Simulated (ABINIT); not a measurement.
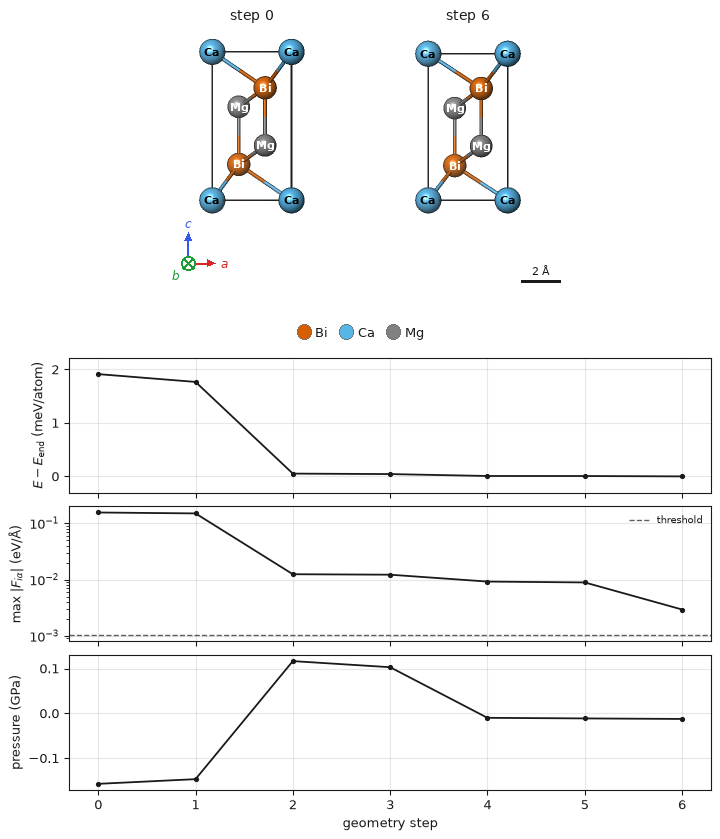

First and last geometry of a relaxation of crystalline CaMg$_{2}$Bi$_{2}$ (set up in P-3m1), with the history of the run. The picture is a ball-and-stick view of the cell of the calculation, seen along the b axis.

The run lets cell and atoms move.

Theory: ABINIT 10.8.3, Kohn-Sham DFT of a periodic cell, PBEsol, JTH PAW PBE v2.0.

Input file:
```
pp_dirpath "./"
pseudos "Bi.GGA_PBE-JTH.xml, Ca.GGA_PBE-JTH.xml, Mg.GGA_PBE-JTH.xml"

acell 3*1.0 Angstrom
rprim
     4.7300000000     0.0000000000     0.0000000000
    -2.3650000000     4.0963001599     0.0000000000
     0.0000000000     0.0000000000     7.6800000000
ntypat 3
znucl 83 20 12
natom 5
typat 1 1 2 3 3
chkprim 0
chksymtnons 0
tolsym 1.0e-6
xred
            2/3            1/3   0.7578000000
            1/3            2/3   0.2422000000
            0.0            0.0            0.0
            2/3            1/3   0.3701000000
            1/3            2/3   0.6299000000

ecut 22.0
pawecutdg 44.0
ecutsm 0.5

kptopt 1
ngkpt 5 5 3
nshiftk 1
shiftk 0.0 0.0 0.0

ixc -116133

nband 36
occopt 3
tsmear 0.00183747

nstep 80
tolvrs 1.0e-10

iomode 3
prteig 0
prtebands 0
prtwf 0
prtden 0

ionmov 2
optcell 2
ntime 50
tolmxf 2.0e-5
dilatmx 1.08
```

Run as
```bash
abinit run.abi > log 2>&1
```

Did the run converge, and what did it change?

The run was cut off at its time limit before the relaxation converged, so the last structure is only a point on the way. The largest moves relative to the cell, 0.041 Å, are those of Bi atoms. Largest moves by element: Bi 0.041 Å, Mg 0.005 Å. Ca stays in place. The volume changes by −0.9 %, with a = b 4.730 → 4.740 Å (+0.2 %), c 7.680 → 7.580 Å (−1.3 %). Among the contacts that change: Bi–Ca 3.304 → 3.273 Å, Bi–Mg 2.902 → 2.919 Å. The space group stays P-3m1 (No. 164). After 6 geometry steps the energy has fallen by 1.9 meV per atom. Largest force component: 0.15 eV/Å at the start, 0.0029 eV/Å at the end. The pressure goes from −0.16 to −0.01 GPa. The run took 25 min on 1 thread of Intel(R) Xeon(R) Processor @ 2.70GHz (shared host), peak memory 0.29 GiB.
